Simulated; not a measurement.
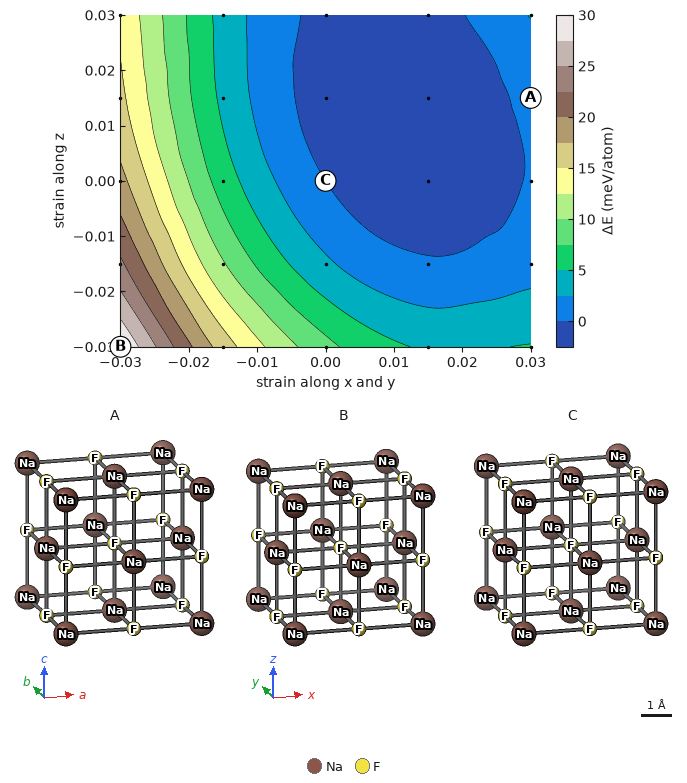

Energy scan for solid NaF (Fm-3m), in which the cell is strained equally along x and y and separately along z, with the atoms kept at their fractional coordinates. x, y and z are the Cartesian axes of the input. The map is interpolated between the computed points (dots). The lettered frames are marked on it. Style: ball-and-stick. Shown: the conventional cell (4 times the calculation's cell), slightly off an axis. Lengths and directions refer to the drawn axes.

Computed with DFT PBE, scalar-relativistic, plane waves, PAW. Set-up: plane-wave cutoff 420 eV; k-point mesh 8 × 8 × 8; occupations gaussian; smearing width 0.05 eV; no spin polarisation. Energies (free energies at the smearing named) are counted from the cell as listed in its source, which wasn't relaxed.

Question: Where is the lowest point of the map, and what else does it tell?

Answer: In pairs of (strain along x and y; strain along z): the lowest computed point lies at (0.015, 0.015) (−2.2 meV/atom), the highest at (−0.030, −0.030) (30.0 meV/atom). The valley is tilted: raising the in-plane strain is made harder by raising the strain along z. Over the ranges scanned the energy rises more along the first axis, the in-plane strain. The pressure runs from −2.1 GPa at (0.030, 0.030) to 7.5 GPa at (−0.030, −0.030). The frames lie at A (0.030, 0.015): 0.6 meV/atom, B (−0.030, −0.030): 30.0 meV/atom, C (0.000, 0.000): 0.0 meV/atom.

Timing: 25 of the runs behind this (PBE single point; inputs of 2 atoms) took 0.76 to 1.6 s of wall time each (median 1.2 s), on one thread of Arm Neoverse V1. Launch command: `dft run input.yaml --threads 1 --pin off --max-ram 2560MiB --backend cpu --events-out ev --progress --plain --runs-dir out`. The hosts were shared with other jobs. The program was a development build.
